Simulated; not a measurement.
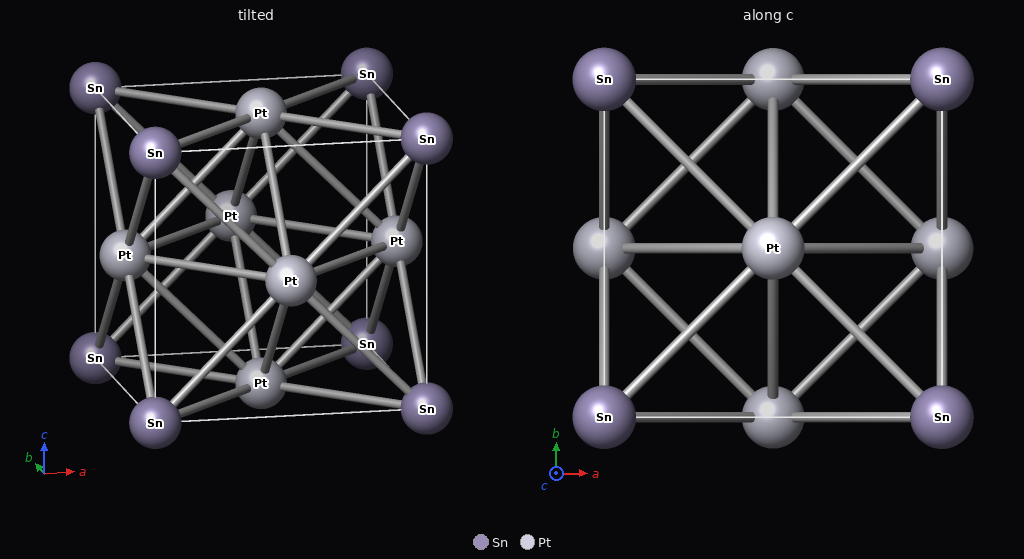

A ball-and-stick rendering, viewed slightly off an axis and along the c axis. The edges of the conventional unit cell are marked.

SnPt3, Cu₃Au (L1₂) type, space group Pm-3m (No. 221), a = 4.061 Å, b = 4.061 Å, c = 4.061 Å, α = 90.00°, β = 90.00°, γ = 90.00°. Provenance: a structure as deposited in the Crystallography Open Database. Earlier steps of the study may have refined or changed the cell and positions. A calculation with the program used it as input.

This one geometry was computed with an electronic-structure code (DFT, plane waves, PAW) at four levels of theory: PBE with spin-orbit coupling, r2SCAN, LDA and PBE.

Which level gives the highest pressure at this volume, and what does that say about its equilibrium volume?

Highest: PBE with spin-orbit coupling (-0.1 GPa) and PBE (0.0 GPa), which points to the largest equilibrium volume. Lowest, with the smallest volume: LDA (-12.6 GPa). Levels within 0.5 GPa of each other can't be told apart.

How does the band gap change with the level of theory?

All levels give a metal.

Collect the results in a table.

| level | cutoff (eV) | k-mesh of the run's cell | gap (eV) | pressure (GPa) |
| --- | --- | --- | --- | --- |
| PBE with spin-orbit coupling | 420 | 10×10×10 | metal | -0.1 |
| r2SCAN | 500 | 10×10×10 | metal | -5.4 |
| LDA | 420 | 10×10×10 | metal | -12.6 |
| PBE | 420 | 10×10×10 | metal | 0.0 |

Gaps are taken on the k-mesh or band path of each run.

Wall times with 4 atoms in the input: PBE single point, 27 s; LDA single point, 28 s; r2SCAN single point, 40 s; PBE single point with spin-orbit coupling, 58 s. They ran on one thread of Intel Xeon 6975P-C (Granite Rapids). Launch command: `dft run input.yaml --threads 1 --pin off --max-ram 2560MiB --backend cpu --events-out ev --progress --plain --runs-dir out`. Each time covers all that its run computed. The hosts were shared with other jobs. The program was a development build.
